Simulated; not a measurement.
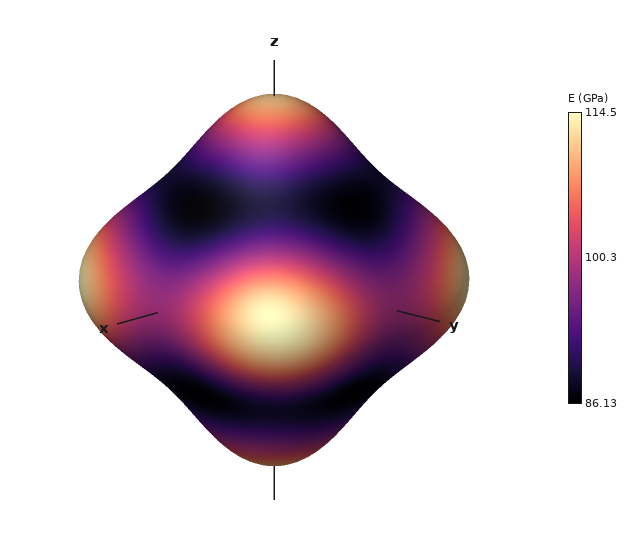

The plot gives the computed Young's modulus as a surface whose radius and colour give its value in each direction for BaO₂, space group I4/mmm (No. 139).

Structure:
```yaml
crystal:
  lattice:
    - [-1.90080, 1.90080, 3.38930]
    - [1.90080, -1.90080, 3.38930]
    - [1.90080, 1.90080, -3.38930]
  atoms:
    - { symbol: Ba, position: [0.00000, 0.00000, 0.00000] }
    - { symbol: O, position: [0.60930, 0.60930, 0.00000] }
    - { symbol: O, position: [0.39070, 0.39070, 0.00000] }
```

Computed with an electronic-structure code: plane-wave DFT, no spin polarisation; elastic constants in Voigt order on the axes of the given cell. Level: LDA.

| setting | value |
| --- | --- |
| k mesh | 7×7×7 |
| occupations | fixed |
| potentials | built-in PAW |
| wave cutoff | 420 eV |
| density cutoff | 1680 eV |
| program settings | xc grid level 1 |

Question: Between which limits does E lie over all directions?

Answer: Over all directions E runs from 86 to 114 GPa, a ratio of 1.33.

Question: What is E along the Cartesian axes and along their diagonal?

Answer: E is 99 GPa along x, 99 GPa along y and 112 GPa along z, and 91 GPa along the body diagonal x + y + z.

Caveats: cell stressed by over 3 GPa.

A run of the LDA elastic-constant calculation behind this (3 atoms in its input) took 52 s of wall time on one thread of Intel Xeon at 2.3 GHz, with a peak memory of 0.39 GiB. Launch command: `dft run input.yaml --threads 1 --pin off --max-ram 3584MiB --backend cpu --events-out ev --progress --plain --runs-dir out`. The host was shared with other jobs. The program was a development build.
